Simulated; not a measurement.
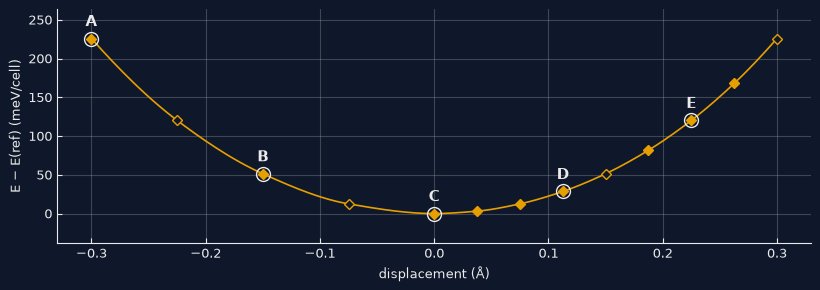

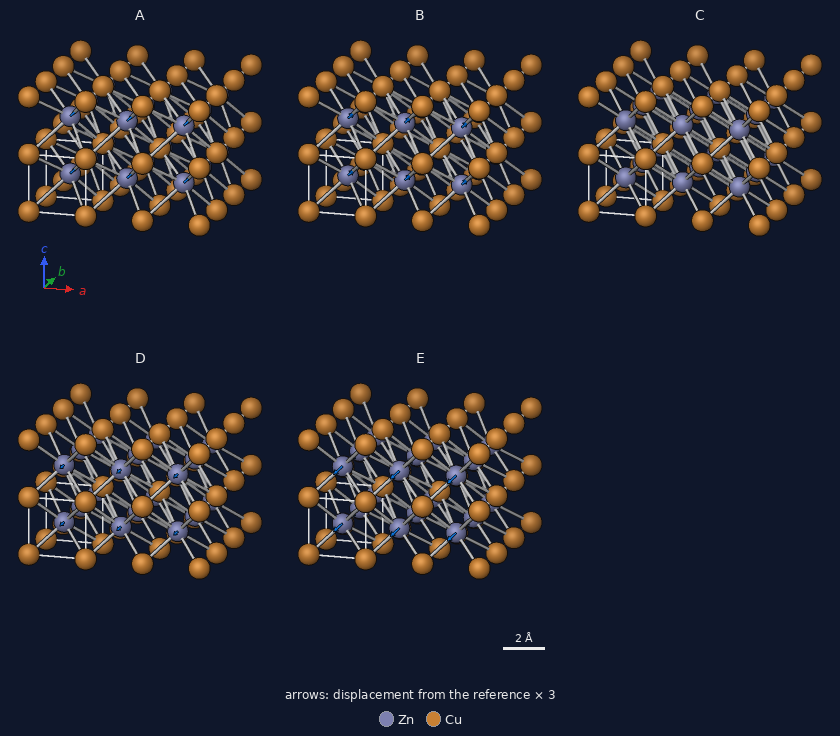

A scan of a crystal of ZnCu (Pm-3m): the whole Zn sublattice is shifted rigidly, towards the nearest copy of atom 2 (Cu) at 2.550 Å, all else fixed. The lettered frames are marked on the plot. Hollow markers are points alike by symmetry, not computed again. The picture is a ball-and-stick view of the cell of the calculation, repeated 3 × 3 × 2 with one cell outlined, seen slightly off an axis. Blue arrows: displacements from the reference.

Theory: DFT PBEsol, scalar-relativistic, plane waves, PAW. Settings: plane-wave cutoff 420 eV; k-point mesh 16 × 16 × 16; occupations gaussian; smearing width 0.15 eV; no spin polarisation. Energies (free energies at the smearing named) are counted from the cell as listed in its source, which wasn't relaxed.

> Describe the profile.

Of the computed points the lowest is at the displacement 0.00 Å, 0.0 meV/cell. At the ends of the scan the energy is 225.8 meV/cell (−0.30 Å) and 225.8 meV/cell (0.30 Å). A fit over the points gives a curvature at zero of about 4.5 eV/Å² per cell. The well is symmetric. At the highest point the shortest interatomic distance is 2.25 Å, against 2.55 Å in the reference. The distortion takes the space group from Pm-3m to R3m.

Run times: 9 of the runs behind this (PBEsol single point; inputs of 2 atoms) took 9.9 to 30 s of wall time each (median 21 s), on one thread of Arm Neoverse N1 or Arm Neoverse V1. Launch command of the longest: `dft run input.yaml --threads 1 --pin off --max-ram 2560MiB --backend cpu --events-out ev --progress --plain --runs-dir out`. The hosts were shared with other jobs. The program was a development build.
